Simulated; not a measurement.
La2O3: band-structure calculation (part 2 of 2)

Continued. System: La2O3 (P-3m1, 5 atoms in the cell). Method: DFT, r2SCAN with spin-orbit coupling, plane waves, PAW; cutoff 500 eV, 12×12×4 k-mesh, fixed occupations. The structure derives from a Materials Project entry. The geometry comes from this level: r2SCAN (a point of a series of strains).

Geometry of the input (Å; fractional positions):
```
3.9351  0.0000  0.0000
-1.9676  3.4079  0.0000
0.0000  0.0000  6.1262
La 0.6667  0.3333  0.7538
La 0.3333  0.6667  0.2462
O  0.6667  0.3333  0.3539
O  0.3333  0.6667  0.6461
O  0.0000  0.0000  0.0000
```

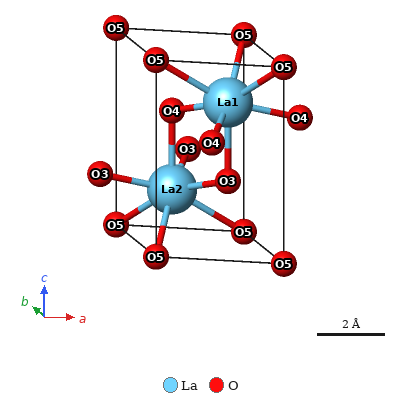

*The structure (ball-and-stick view of the cell of the calculation, seen slightly off an axis; bonded neighbours outside the cell are drawn too; atoms are numbered from 1 in the order of the input).*

What the program printed, continued:
```
  k-point 1: bands = ["-21.2565", "-21.2565", "-21.0751", "-21.0751", "-8.4257", "-8.4257", "-7.3031", "-7.3031", "-6.9926", "-6.9926", "-5.6833", "-5.6833", "-5.5241", "-5.5241", "-3.5708", "-3.5708", "-3.3814", "-3.3814", "-3.2992", "-3.2992", "-2.9741", "-2.9741", "6.7338", "6.7338", "6.7699", "6.7699", "6.9419", "6.9419", "7.3459", "7.3459", "7.3820", "7.3820", "8.0994", "8.0994", "8.9646", "8.9646", "9.0300", "9.0300", "9.0951", "9.0951", "14.3081", "14.3081", "14.5576", "14.5576", "14.5641", "14.5641", "15.1108", "15.1108", "15.2983", "15.2983"]
  k-point 2: bands = ["-21.1835", "-21.1835", "-21.1507", "-21.1507", "-8.3216", "-8.3216", "-7.3239", "-7.3239", "-7.1511", "-7.1511", "-5.5883", "-5.5883", "-5.5466", "-5.5466", "-3.5208", "-3.5208", "-3.4324", "-3.4324", "-3.3097", "-3.3097", "-2.9328", "-2.9328", "6.6107", "6.6107", "6.6547", "6.6547", "6.7696", "6.7696", "7.4475", "7.4475", "7.4719", "7.4719", "8.3935", "8.3935", "8.6194", "8.6194", "9.0540", "9.0540", "9.1557", "9.1557", "14.5833", "14.5833", "14.6265", "14.6265", "14.6341", "14.6341", "14.8725", "14.8725", "15.3490", "15.3490"]
  k-point 68: bands = ["-21.0043", "-21.0043", "-21.0043", "-21.0043", "-9.0493", "-9.0493", "-8.7517", "-8.7517", "-7.3364", "-7.3364", "-5.8375", "-5.8375", "-5.0954", "-5.0954", "-3.9728", "-3.9728", "-3.4871", "-3.4871", "-2.9058", "-2.9058", "-2.3102", "-2.3102", "7.0731", "7.0731", "7.1371", "7.1371", "7.6796", "7.6796", "7.9703", "7.9703", "8.0011", "8.0011", "8.7803", "8.7803", "9.1056", "9.1056", "9.1061", "9.1061", "9.2039", "9.2039", "14.0411", "14.0411", "14.7150", "14.7150", "14.8580", "14.8580", "14.8697", "14.8697", "15.2345", "15.2345"]
```

File rho_z.tsv:
```
# z_ang	rho[e/angstrom^3]	m_x[e/angstrom^3]	m_y[e/angstrom^3]	m_z[e/angstrom^3]	m_norm[e/angstrom^3]
# format = dft-planar-average/11
# lattice	3.935101544	0.000000000	0.000000000
# lattice	-1.967550772	3.407897904	0.000000000
# lattice	0.000000000	0.000000000	6.126227153
# sites	5
# site	57	1.967550772	1.135965968	4.618214466
# site	57	-0.000000000	2.271931936	1.508012687
# site	8	1.967550772	1.135965968	2.167987801
# site	8	-0.000000000	2.271931936	3.958239352
# site	8	0.000000000	0.000000000	0.000000000
0.000000	5.655161e-1	0.000000e0	0.000000e0	0.000000e0	0.000000e0
0.136138	5.385201e-1	0.000000e0	0.000000e0	0.000000e0	0.000000e0
0.272277	4.675658e-1	0.000000e0	0.000000e0	0.000000e0	0.000000e0
0.408415	3.844344e-1	0.000000e0	0.000000e0	0.000000e0	0.000000e0
0.544554	3.295138e-1	0.000000e0	0.000000e0	0.000000e0	0.000000e0
0.680692	3.216162e-1	0.000000e0	0.000000e0	0.000000e0	0.000000e0
0.816830	3.487534e-1	0.000000e0	0.000000e0	0.000000e0	0.000000e0
0.952969	3.897657e-1	0.000000e0	0.000000e0	0.000000e0	0.000000e0
1.089107	4.302529e-1	0.000000e0	0.000000e0	0.000000e0	0.000000e0
1.225245	4.672442e-1	0.000000e0	0.000000e0	0.000000e0	0.000000e0
1.361384	5.070592e-1	0.000000e0	0.000000e0	0.000000e0	0.000000e0
1.497522	5.574748e-1	0.000000e0	0.000000e0	0.000000e0	0.000000e0
1.633661	6.262469e-1	0.000000e0	0.000000e0	0.000000e0	0.000000e0
1.769799	7.134371e-1	0.000000e0	0.000000e0	0.000000e0	0.000000e0
1.905937	7.941597e-1	0.000000e0	0.000000e0	0.000000e0	0.000000e0
2.042076	8.280901e-1	0.000000e0	0.000000e0	0.000000e0	0.000000e0
2.178214	7.890670e-1	0.000000e0	0.000000e0	0.000000e0	0.000000e0
2.314352	6.803485e-1	0.000000e0	0.000000e0	0.000000e0	0.000000e0
2.450491	5.289820e-1	0.000000e0	0.000000e0	0.000000e0	0.000000e0
2.586629	3.753813e-1	0.000000e0	0.000000e0	0.000000e0	0.000000e0
2.722768	2.562815e-1	0.000000e0	0.000000e0	0.000000e0	0.000000e0
2.858906	1.849342e-1	0.000000e0	0.000000e0	0.000000e0	0.000000e0
2.995044	1.529747e-1	0.000000e0	0.000000e0	0.000000e0	0.000000e0
3.131183	1.529747e-1	0.000000e0	0.000000e0	0.000000e0	0.000000e0
3.267321	1.849342e-1	0.000000e0	0.000000e0	0.000000e0	0.000000e0
3.403460	2.562815e-1	0.000000e0	0.000000e0	0.000000e0	0.000000e0
3.539598	3.753813e-1	0.000000e0	0.000000e0	0.000000e0	0.000000e0
3.675736	5.289820e-1	0.000000e0	0.000000e0	0.000000e0	0.000000e0
3.811875	6.803485e-1	0.000000e0	0.000000e0	0.000000e0	0.000000e0
3.948013	7.890670e-1	0.000000e0	0.000000e0	0.000000e0	0.000000e0
4.084151	8.280901e-1	0.000000e0	0.000000e0	0.000000e0	0.000000e0
4.220290	7.941597e-1	0.000000e0	0.000000e0	0.000000e0	0.000000e0
4.356428	7.134371e-1	0.000000e0	0.000000e0	0.000000e0	0.000000e0
4.492567	6.262469e-1	0.000000e0	0.000000e0	0.000000e0	0.000000e0
4.628705	5.574748e-1	0.000000e0	0.000000e0	0.000000e0	0.000000e0
4.764843	5.070592e-1	0.000000e0	0.000000e0	0.000000e0	0.000000e0
4.900982	4.672442e-1	0.000000e0	0.000000e0	0.000000e0	0.000000e0
5.037120	4.302529e-1	0.000000e0	0.000000e0	0.000000e0	0.000000e0
5.173258	3.897657e-1	0.000000e0	0.000000e0	0.000000e0	0.000000e0
5.309397	3.487534e-1	0.000000e0	0.000000e0	0.000000e0	0.000000e0
5.445535	3.216162e-1	0.000000e0	0.000000e0	0.000000e0	0.000000e0
5.581674	3.295138e-1	0.000000e0	0.000000e0	0.000000e0	0.000000e0
5.717812	3.844344e-1	0.000000e0	0.000000e0	0.000000e0	0.000000e0
5.853950	4.675658e-1	0.000000e0	0.000000e0	0.000000e0	0.000000e0
5.990089	5.385201e-1	0.000000e0	0.000000e0	0.000000e0	0.000000e0
```

File v_z.tsv:
```
# z_ang	v_es[eV]	v_tot[eV]	b_x[eV]	b_y[eV]	b_z[eV]
# format = dft-planar-average/11
# xc	r2scan
# density_cutoff_ev	2000
# datasets	La=:simpson_from_first_knot:soft:shift=0	O=:simpson_from_first_knot:soft:shift=0
# lattice	3.935101544	0.000000000	0.000000000
# lattice	-1.967550772	3.407897904	0.000000000
# lattice	0.000000000	0.000000000	6.126227153
# sites	5
# site	57	1.967550772	1.135965968	4.618214466
# site	57	-0.000000000	2.271931936	1.508012687
# site	8	1.967550772	1.135965968	2.167987801
# site	8	-0.000000000	2.271931936	3.958239352
# site	8	0.000000000	0.000000000	0.000000000
0.000000	8.130231e0	-1.988873e0	0.000000e0	0.000000e0	0.000000e0
0.136138	8.261259e0	-1.818110e0	0.000000e0	0.000000e0	0.000000e0
0.272277	8.575606e0	-1.518913e0	0.000000e0	0.000000e0	0.000000e0
0.408415	8.818077e0	-1.275129e0	0.000000e0	0.000000e0	0.000000e0
0.544554	8.763491e0	-1.458799e0	0.000000e0	0.000000e0	0.000000e0
0.680692	7.989514e0	-2.330759e0	0.000000e0	0.000000e0	0.000000e0
0.816830	6.276450e0	-4.297891e0	0.000000e0	0.000000e0	0.000000e0
0.952969	4.395735e0	-6.484370e0	0.000000e0	0.000000e0	0.000000e0
1.089107	2.957437e0	-8.187064e0	0.000000e0	0.000000e0	0.000000e0
1.225245	2.072205e0	-9.455167e0	0.000000e0	0.000000e0	0.000000e0
1.361384	1.682028e0	-1.027898e1	0.000000e0	0.000000e0	0.000000e0
1.497522	1.256154e0	-1.122661e1	0.000000e0	0.000000e0	0.000000e0
1.633661	3.052432e-1	-1.270861e1	0.000000e0	0.000000e0	0.000000e0
1.769799	-5.764282e-1	-1.399883e1	0.000000e0	0.000000e0	0.000000e0
1.905937	-8.221609e-1	-1.438868e1	0.000000e0	0.000000e0	0.000000e0
2.042076	-1.474781e-1	-1.353818e1	0.000000e0	0.000000e0	0.000000e0
2.178214	1.543221e0	-1.127406e1	0.000000e0	0.000000e0	0.000000e0
2.314352	3.965215e0	-7.947356e0	0.000000e0	0.000000e0	0.000000e0
2.450491	6.617286e0	-4.257140e0	0.000000e0	0.000000e0	0.000000e0
2.586629	9.041310e0	-7.108349e-1	0.000000e0	0.000000e0	0.000000e0
2.722768	1.115327e1	2.219722e0	0.000000e0	0.000000e0	0.000000e0
2.858906	1.268240e1	4.452919e0	0.000000e0	0.000000e0	0.000000e0
2.995044	1.324339e1	5.580697e0	0.000000e0	0.000000e0	0.000000e0
3.131183	1.324339e1	5.580697e0	0.000000e0	0.000000e0	0.000000e0
3.267321	1.268240e1	4.452919e0	0.000000e0	0.000000e0	0.000000e0
3.403460	1.115327e1	2.219722e0	0.000000e0	0.000000e0	0.000000e0
3.539598	9.041310e0	-7.108349e-1	0.000000e0	0.000000e0	0.000000e0
3.675736	6.617286e0	-4.257140e0	0.000000e0	0.000000e0	0.000000e0
3.811875	3.965215e0	-7.947356e0	0.000000e0	0.000000e0	0.000000e0
3.948013	1.543221e0	-1.127406e1	0.000000e0	0.000000e0	0.000000e0
4.084151	-1.474781e-1	-1.353818e1	0.000000e0	0.000000e0	0.000000e0
4.220290	-8.221609e-1	-1.438868e1	0.000000e0	0.000000e0	0.000000e0
4.356428	-5.764282e-1	-1.399883e1	0.000000e0	0.000000e0	0.000000e0
4.492567	3.052432e-1	-1.270861e1	0.000000e0	0.000000e0	0.000000e0
4.628705	1.256154e0	-1.122661e1	0.000000e0	0.000000e0	0.000000e0
4.764843	1.682028e0	-1.027898e1	0.000000e0	0.000000e0	0.000000e0
4.900982	2.072205e0	-9.455167e0	0.000000e0	0.000000e0	0.000000e0
5.037120	2.957437e0	-8.187064e0	0.000000e0	0.000000e0	0.000000e0
5.173258	4.395735e0	-6.484370e0	0.000000e0	0.000000e0	0.000000e0
5.309397	6.276450e0	-4.297891e0	0.000000e0	0.000000e0	0.000000e0
5.445535	7.989514e0	-2.330759e0	0.000000e0	0.000000e0	0.000000e0
5.581674	8.763491e0	-1.458799e0	0.000000e0	0.000000e0	0.000000e0
5.717812	8.818077e0	-1.275129e0	0.000000e0	0.000000e0	0.000000e0
5.853950	8.575606e0	-1.518913e0	0.000000e0	0.000000e0	0.000000e0
5.990089	8.261259e0	-1.818110e0	0.000000e0	0.000000e0	0.000000e0
```

Results in brief:

```csv
quantity,value
outcome,converged
space group (tolerance 0.01 Å),P-3m1 (164)
electrons treated,40
free energy,−14217.6141 eV
Fermi energy,9.408 eV
gap on the k-point mesh,4.21 eV
net moment of the cell,0.00 μB
integrated absolute moment,0.00 μB
pressure,0.00 GPa
largest force (length of the vector),0.001 eV/Å
hardware,"1 × NVIDIA H100 80GB HBM3, 2 threads of AMD EPYC (Zen 3), 1656 GiB of memory available, shared host"
wall time,14 s (CPU time 13 s)
peak memory,1.6 GiB
```
